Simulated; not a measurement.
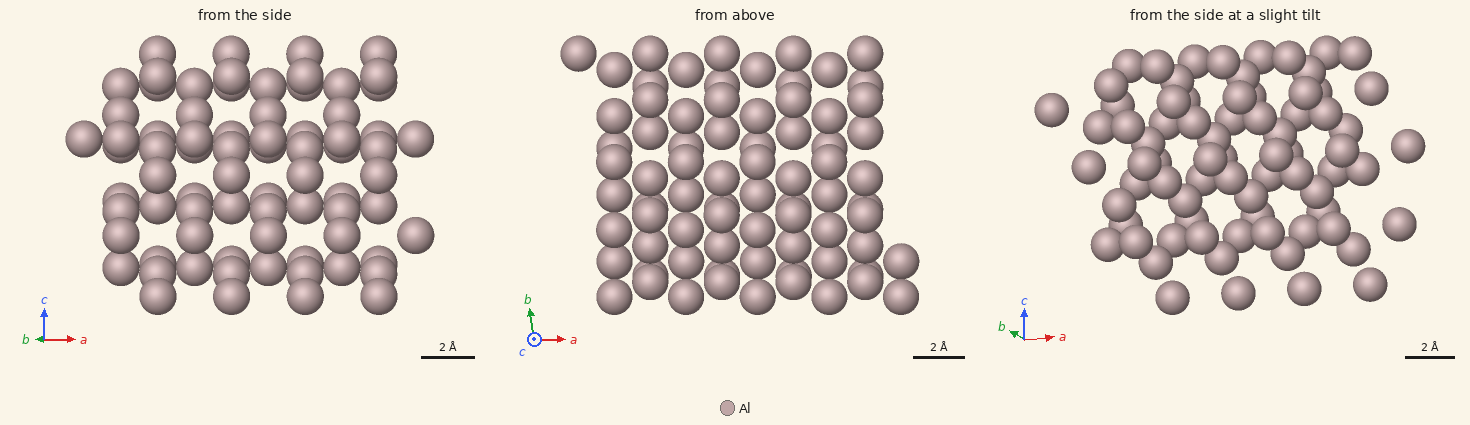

A spheres-only picture of a periodic slab, seen from the side, from above and from the side at a slight tilt. The surface normal points up in side views; the vacuum is left out. 4×1 cells are drawn in the plane, with atoms at the edges repeated.

The cell holds 17 Al. The slab was cut from bulk Al (P6_3/mmc).

**How thick is it?**

About 9 Å from the lowest to the highest atom.

**Give the sequence of planes from the top.**

Nine planes: Al / Al / Al / Al / Al / Al / Al / Al / Al.

**Index the surface.**

(1 0 1).

Method used: DFT r2SCAN, scalar-relativistic, plane waves, PAW. It ran with an energy cutoff of 500 eV, 12×4×1 k-mesh, Gaussian smearing of 0.1 eV, no spin polarisation.

**Estimate the work function for the two faces.**

4.19 eV on both faces.

Origin of the cell: a structure based on an entry of the Materials Project, from which, or from its relaxed cell, a slab was cut. The atoms were relaxed in a fixed cell with DFT r2SCAN, scalar-relativistic, plane waves, PAW.

Time and hardware: the r2SCAN relaxation behind this (17 atoms in its input) took 5.2 min (wall time) on 2 threads of Intel Xeon Platinum 8175M (Skylake/Cascade Lake), with a peak memory of 2.4 GiB. The host was shared, so the time is rough. The program was a development build.
